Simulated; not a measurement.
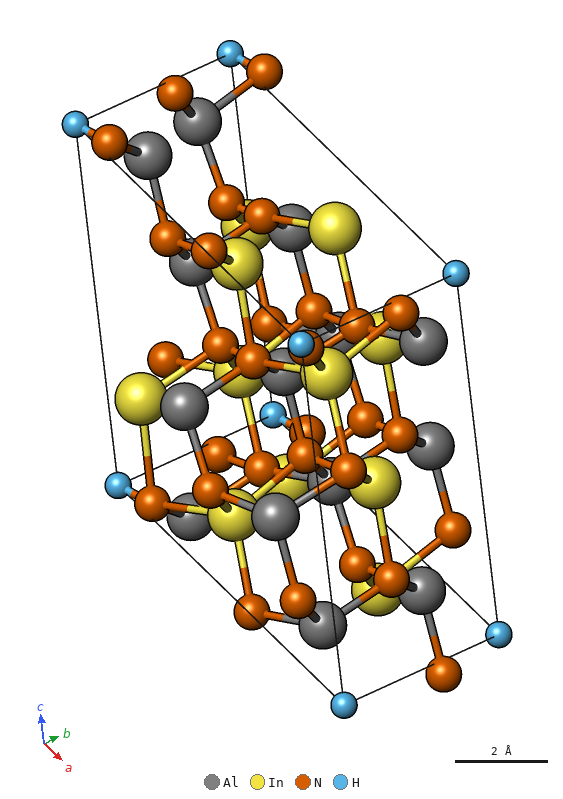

We look at a ball-and-stick model of the crystal slightly off an axis. Thin lines show the simulation cell, with boundary atoms drawn in all their periodic places. Cell: a = 8.820 Å, b = 8.820 Å, c = 8.820 Å, α = 106.06°, β = 106.06°, γ = 116.53°.

Give a description of the structure.

- Formula: Al10In10HN20.
- All rotations and mirrors are lost; the group is P1.
- Cell content: 10 Al, 10 In, 1 H, 20 N, that is 1 formula unit.
- Each Al has four N in a distorted tetrahedral arrangement at about 1.9 to 2.0 Å. Each In atom has four N in a distorted tetrahedral arrangement at about 2.1 to 2.4 Å around it. H bonds to one N at about 1.0 Å.
- The bonds build a three-dimensional framework.

Provenance: a structure listed in the Materials Project, repeated into a supercell with a point defect put in. The atoms were relaxed in a fixed cell with the program, DFT PBE, scalar-relativistic, plane waves, PAW.

Time and hardware: the PBE relaxation behind this (41 atoms in its input) took 6.3 min of wall time on 4 threads of Arm Neoverse V1, with a peak memory of 1.9 GiB. The host was shared, and the program was a development build.
